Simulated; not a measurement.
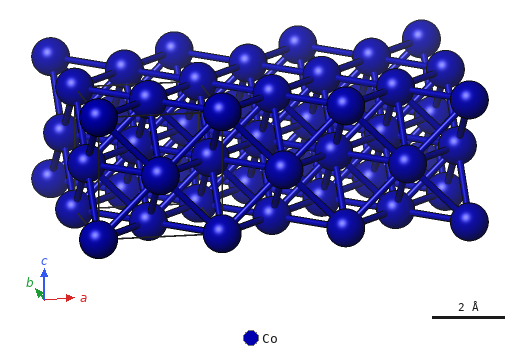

This is a symmetric starting cell of Co (made from another compound by putting Co in place of Ti). A ball-and-stick model of the conventional cell (4 times the calculation's cell), repeated 3 × 2 × 1 with one cell outlined, seen slightly off an axis. Lengths and directions refer to the drawn axes.

The calculation used DFT PBE, scalar-relativistic, plane waves, PAW. Settings: plane-wave cutoff 420 eV; k-point mesh 20 × 20 × 20; occupations gaussian; smearing width 0.1 eV; collinear spin.

The variant: All lengths are scaled by −3.7 % (volume −10.8 %), the atoms keeping their fractional coordinates. No relaxation follows. The starting cell wasn't computed here and needn't be at equilibrium, so the pressure needn't be due to the change alone.

### What does the calculation give for the changed structure?

Among the bonded contacts that change: Co–Co 2.505 → 2.411 Å. The space group stays Fm-3m (No. 225). The pressure is 26.0 GPa (not all of it need come from the change, since the unchanged cell can be under pressure at this level too). All forces vanish by symmetry.

Drawn alike, the variant:

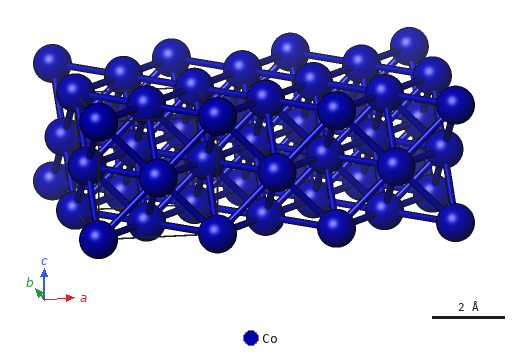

The PBE single point behind this took 10 s of wall time on one thread (processor not recorded). Launch command: `dft run input.yaml --threads 1 --pin off --max-ram 1331MiB --backend cpu --events-out ev --progress --plain --runs-dir out`. The program was a development build.
